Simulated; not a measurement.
**AlGaN2: one change and its effect**

System: AlGaN2 (P-4m2, 4 atoms in the cell).
Method of the first run: DFT, PBE, plane waves, PAW, no spin polarisation.

The structure derives from a Materials Project entry. The geometry comes from this level: r2SCAN. Text and figures count atoms from 1; the logs count them from 0 in places.

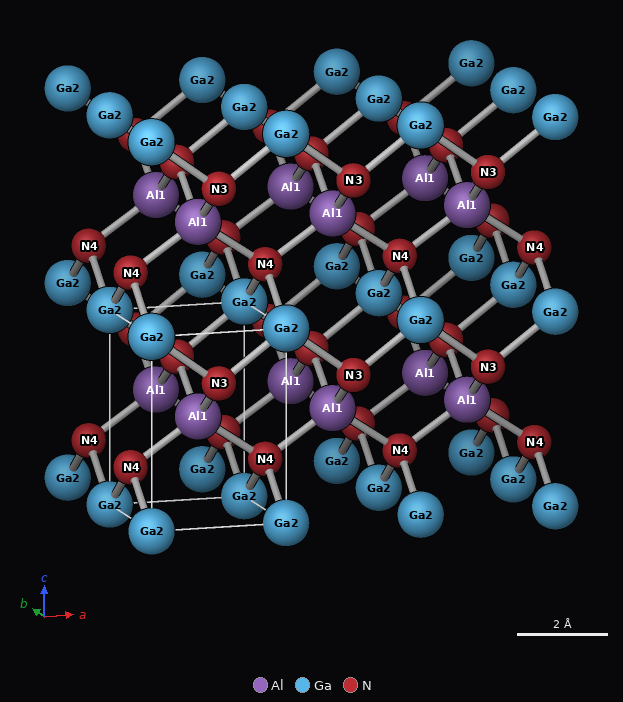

The structure (ball-and-stick view of the cell of the calculation, repeated 3 × 2 × 2, seen slightly off an axis; atoms are numbered from 1 in the order of the input). An atom can appear more than once, as a periodic image. Near neighbours in the periodic cell (some may lie outside the picture): Al has 4 N at 1.89 Å; Ga has 4 N at 1.95 Å; N has 2 Al at 1.89 Å and 2 Ga at 1.95 Å.

The input, the first run:
```yaml
crystal:
  lattice:
    - [3.1384692804, 0.0, 0.0]
    - [0.0, 3.1384692804, 0.0]
    - [0.0, 0.0, 4.4227211978]
  atoms:
    - { symbol: Al, position: [0.5, 0.5, 0.5] }
    - { symbol: Ga, position: [0.0, 0.0, 0.0] }
    - { symbol: "N", position: [0.5, 0.0, 0.7390927666] }
    - { symbol: "N", position: [0.0, 0.5, 0.2609072334] }
kpoints:
  mp_grid: { grid: [6, 6, 4] }
hamiltonian:
  xc: pbe
scf:
  occupations: { method: fixed }
  n_extra_bands: 5
output:
  forces: true
  stress: true
  eigenvalues: true
```

Command:
```bash
dft run input.yaml --threads 4 --pin off --max-ram 4608MiB --backend cpu --events-out ev --progress --plain --runs-dir out
```

Hardware: 4 threads of Arm Neoverse N1, 112 GiB of memory available, shared host.

Output, shortened to warnings, some set-up lines, iterations and results (the first run):
```
Basis set: ecut = 420 eV, 855 PW (Γ), exchange–correlation on 48×48×60 points (8 copies of the dense FFT grid, shifted against one another)
Symmetry: 8 space group operations
k-points: 30 of 144 (time reversal used)
Initial density: superposition of atomic densities (neutral atoms: chi_scale 0, normalization atom), corrected by the library's trained network
[...]
SCF iter   1: F=—  HF=-5092.087288 eV  |F-HF|=—  |Δ(HF+E_count)|=         —  Δρ=1.05e-3  dr2=3.82e-4  ethr=1.77e-3  ⟨swp⟩=4.7  Hψ=2277  notcnv=0  defer=73
SCF iter   2: F=—  HF=-5092.087644 eV  |F-HF|=—  |Δ(HF+E_count)|=   3.56e-4  Δρ=5.28e-4  dr2=4.82e-5  ethr=1.47e-6  ⟨swp⟩=2.0  Hψ=1217  notcnv=0  defer=90
SCF iter   3: F=—  HF=-5092.087688 eV  |F-HF|=—  |Δ(HF+E_count)|=   4.37e-5  Δρ=2.07e-4  dr2=5.77e-6  ethr=1.85e-7  ⟨swp⟩=2.0  Hψ=840  notcnv=0  defer=45
SCF iter   4: F=—  HF=-5092.087710 eV  |F-HF|=—  |Δ(HF+E_count)|=   2.16e-5  Δρ=5.66e-5  dr2=4.77e-7  ethr=2.22e-8  ⟨swp⟩=2.0  Hψ=897  notcnv=0  defer=87
SCF iter   5: F=—  HF=-5092.087711 eV  |F-HF|=—  |Δ(HF+E_count)|=   1.32e-6  Δρ=2.36e-5  dr2=1.01e-7  ethr=1.84e-9  ⟨swp⟩=2.0  Hψ=900  notcnv=0  defer=90
SCF iter   6: F=-5092.087711 eV  HF=-5092.087711 eV  |F-HF|=5.12e-9  |Δ(HF+E_count)|=   1.70e-7  Δρ=8.83e-6  dr2=2.45e-8  ethr=3.85e-10  ⟨swp⟩=8.7  Hψ=2874  notcnv=0
SCF 1 converged in 6 iterations: F = -5092.087711 eV  dr2 = 2.45e-8
SCF converged after 6 iterations
Free energy (F): -5092.087711 eV
Harris-Foulkes:  -5092.087711 eV  (|F-HF|=5.12e-9)
Internal energy: -5092.087711 eV  (E = F + TS)
E sigma→0 (E₀):  -5092.087711 eV
Fermi energy:    8.442450 eV
--- Per-component energies (eV) ---
  E_band       = 2.341340
  E_kinetic    = 406.848870
  E_local      = -2466.749172  (includes V_loc(G=0)·N_el)
  E_nonlocal   = 529.881632
  E_hartree    = 1117.566836
  E_xc         = -230.736556
  E_vxc        = -242.239513  (∫ρ·V_xc dr)
  E_paw        = -2715.480997  (= ΣΔE_a)
  E_vpaw       = -460.530724  (= ΣTr[D̂ρ^β])
  E_aug_tail   = 0.000125  (compensation charges beyond the density's cutoff)
  E_ewald      = -1733.418449
  E_smearing   = -0.000000  (= −TS)
  E_closure    = 0.000000  (closes the sum)
  Σ components = -5092.087711   (vs F -5092.087711, Δ=0.00e0)
--- Forces (eV/Å), atoms counted from 1 ---
  atom   1  Al    -0.00000000     0.00000000     0.00000000
  atom   2  Ga    -0.00000000     0.00000000     0.00000000
  atom   3  N      0.00000000    -0.00000000    -0.09011905
  atom   4  N      0.00000000     0.00000000     0.09011905
  max |Σ_I F_I| component: 8.33e-17 eV/Å
--- Stress (GPa, compression-positive) ---
        5.453091       0.000000       0.000000
        0.000000       5.453091       0.000000
        0.000000       0.000000       5.365448
  P = ⅓ Tr σ = 5.4239 GPa (54.239 kbar)
```

For the second run the input was changed thus:
```diff
+  dispersion: d3bj
```

What does this change do to the results?

The total energies belong to different models, so their difference says nothing on which is more stable or more accurate. The pressure goes from 5.42 to 1.44 GPa. The dispersion correction adds attraction between all atoms, which pulls the cell inwards and lowers the pressure. The number of SCF iterations is the same.

Output, shortened to warnings, some set-up lines, iterations and results (the second run):
```
Basis set: ecut = 420 eV, 855 PW (Γ), exchange–correlation on 48×48×60 points (8 copies of the dense FFT grid, shifted against one another)
Symmetry: 8 space group operations
k-points: 30 of 144 (time reversal used)
Initial density: superposition of atomic densities (neutral atoms: chi_scale 0, normalization atom), corrected by the library's trained network
[...]
SCF iter   1: F=—  HF=-5093.137262 eV  |F-HF|=—  |Δ(HF+E_count)|=         —  Δρ=1.05e-3  dr2=3.82e-4  ethr=1.77e-3  ⟨swp⟩=4.7  Hψ=2277  notcnv=0  defer=73
SCF iter   2: F=—  HF=-5093.137618 eV  |F-HF|=—  |Δ(HF+E_count)|=   3.56e-4  Δρ=5.28e-4  dr2=4.82e-5  ethr=1.47e-6  ⟨swp⟩=2.0  Hψ=1217  notcnv=0  defer=90
SCF iter   3: F=—  HF=-5093.137661 eV  |F-HF|=—  |Δ(HF+E_count)|=   4.37e-5  Δρ=2.07e-4  dr2=5.77e-6  ethr=1.85e-7  ⟨swp⟩=2.0  Hψ=840  notcnv=0  defer=45
SCF iter   4: F=—  HF=-5093.137683 eV  |F-HF|=—  |Δ(HF+E_count)|=   2.16e-5  Δρ=5.66e-5  dr2=4.77e-7  ethr=2.22e-8  ⟨swp⟩=2.0  Hψ=897  notcnv=0  defer=87
SCF iter   5: F=—  HF=-5093.137684 eV  |F-HF|=—  |Δ(HF+E_count)|=   1.32e-6  Δρ=2.36e-5  dr2=1.01e-7  ethr=1.84e-9  ⟨swp⟩=2.0  Hψ=900  notcnv=0  defer=90
SCF iter   6: F=-5093.137684 eV  HF=-5093.137684 eV  |F-HF|=5.12e-9  |Δ(HF+E_count)|=   1.70e-7  Δρ=8.83e-6  dr2=2.45e-8  ethr=3.85e-10  ⟨swp⟩=8.7  Hψ=2874  notcnv=0
SCF 1 converged in 6 iterations: F = -5093.137684 eV  dr2 = 2.45e-8
SCF converged after 6 iterations
Free energy (F): -5093.137684 eV
Harris-Foulkes:  -5093.137684 eV  (|F-HF|=5.12e-9)
Internal energy: -5093.137684 eV  (E = F + TS)
E sigma→0 (E₀):  -5093.137684 eV
Fermi energy:    8.442450 eV
--- Per-component energies (eV) ---
  E_band       = 2.341340
  E_kinetic    = 406.848870
  E_local      = -2466.749172  (includes V_loc(G=0)·N_el)
  E_nonlocal   = 529.881632
  E_hartree    = 1117.566836
  E_xc         = -230.736556
  E_vxc        = -242.239513  (∫ρ·V_xc dr)
  E_paw        = -2715.480997  (= ΣΔE_a)
  E_vpaw       = -460.530724  (= ΣTr[D̂ρ^β])
  E_aug_tail   = 0.000125  (compensation charges beyond the density's cutoff)
  E_ewald      = -1733.418449
  E_disp       = -1.049973  (pairwise vdW)
  E_smearing   = -0.000000  (= −TS)
  E_closure    = 0.000000  (closes the sum)
  Σ components = -5093.137684   (vs F -5093.137684, Δ=0.00e0)
--- Forces (eV/Å), atoms counted from 1 ---
  atom   1  Al    -0.00000000     0.00000000     0.00000000
  atom   2  Ga    -0.00000000     0.00000000     0.00000000
  atom   3  N      0.00000000    -0.00000000    -0.08942427
  atom   4  N      0.00000000     0.00000000     0.08942427
  max |Σ_I F_I| component: 8.33e-17 eV/Å
--- Stress (GPa, compression-positive) ---
        1.467825       0.000000       0.000000
        0.000000       1.467825       0.000000
        0.000000       0.000000       1.386138
  P = ⅓ Tr σ = 1.4406 GPa (14.406 kbar)
```

The two runs side by side:

```csv
quantity,the first run,the second run
outcome,converged,converged
free energy per atom (eV),−1273.0219,−1273.2844
gap on the mesh (eV),2.85,2.85
pressure (GPa),5.42,1.44
largest force (eV/Å),0.090,0.089
SCF iterations,6,6
irreducible k-points,30,30
plane waves at Γ,855,855
wall time (shared host),1.2 s,1.2 s
```

For the first run: The cell is under a pressure of 5.4 GPa at this level, so it is not at its volume of zero pressure.
